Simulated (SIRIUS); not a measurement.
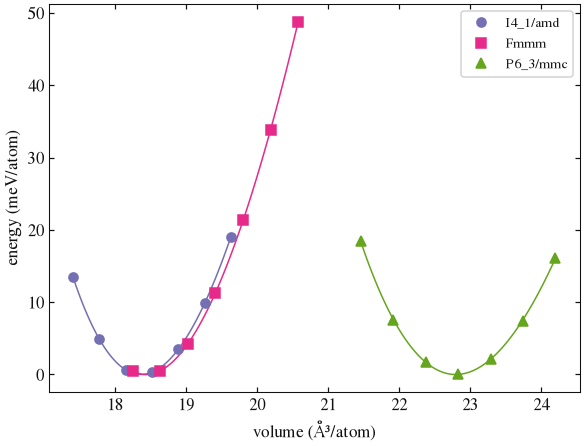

The figure shows the energy against volume, with one curve for each structure, for Ge. Each energy curve has its own zero, so the curves don't rank the structures.

Calculation (SIRIUS 7.12.0): all-electron LAPW DFT, no spin polarisation; energies at scaled volumes of the given cell, shape and fractions fixed, counted from the fit's minimum, third-order Birch-Murnaghan fit. Level: PBEsol.

occupations Fermi–Dirac; smearing width 0.05 eV; potentials all electron FP LAPW.

Settings that differ: I4_1/amd: k mesh 11×11×11; Fmmm: k mesh 7×7×7; P6_3/mmc: k mesh 8×8×4.

**Order the curves by fitted equilibrium volume, smallest first.**

I4_1/amd 18.372, Fmmm 18.442, P6_3/mmc 22.799 Å³/atom.

**Order the curves by fitted bulk modulus, smallest first.**

P6_3/mmc 66.9, Fmmm 77.3, I4_1/amd 78.7 GPa.

Limits of the calculation: the atomic fractions, and in a volume scan the shape, are frozen while scaling, which makes layered, chain and framework solids too stiff.

Cost: 3 timed runs behind this (PBEsol equation of state; inputs of 2 to 4 atoms) needed 15 to 26 min of wall time each, on 1 to 2 threads of various Arm Neoverse and Intel Xeon processors. The hosts were shared with other jobs, which can slow a run.
